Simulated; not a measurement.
Here is a crystal structure:

```
Si C
1.0
     3.82489    0.00000    0.00000
    -1.91244    3.31245    0.00000
     0.00000    0.00000   26.12113
Si C
6 1
Direct
  0.66667 0.33333 0.35324
  0.33333 0.66667 0.38374
  0.33333 0.66667 0.47429
  0.66667 0.33333 0.50383
  0.66667 0.33333 0.59349
  0.33333 0.66667 0.64676
  0.00000 0.00000 0.61715
```

Say what kind of structure these coordinates give.

Answer. The formula is Si6C. It has 7 atoms to the cell (6 Si, 1 C).

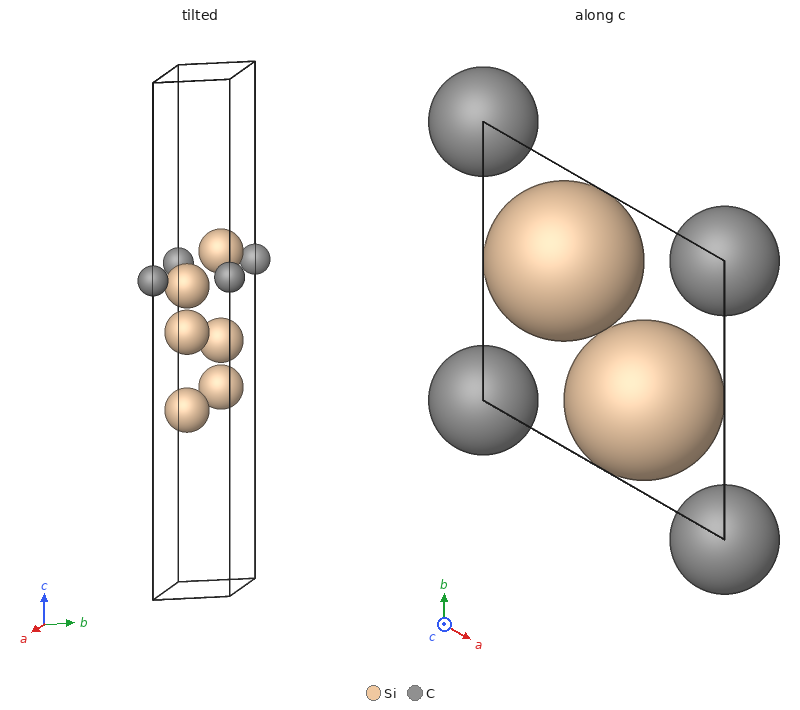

The figure gives a space-filling picture of the atoms, viewed slightly off an axis and along the c axis. The parallelepiped is the simulation cell. Colours: silicon light orange, carbon grey.

The starting point was a structure based on an entry of the Materials Project, from which, or from its relaxed cell, a slab was cut and an adsorbate added. The atoms were relaxed in a fixed cell with DFT PBEsol, scalar-relativistic, plane waves, PAW, but for three held in place.

Some atoms or directions were held in place while the rest relaxed, and force components of up to 0.7 eV/Å remain.

Timing: the PBEsol relaxation behind this (7 atoms in its input) took 4 min of wall time on 2 threads of Intel Xeon at 2.5 GHz (Skylake/Cascade Lake), with a peak memory of 0.63 GiB. The command was `dft run input.yaml --threads 2 --pin off --max-ram 5120MiB --backend cpu --events-out ev --progress --plain --runs-dir out`. The host was shared, and the program was a development build.
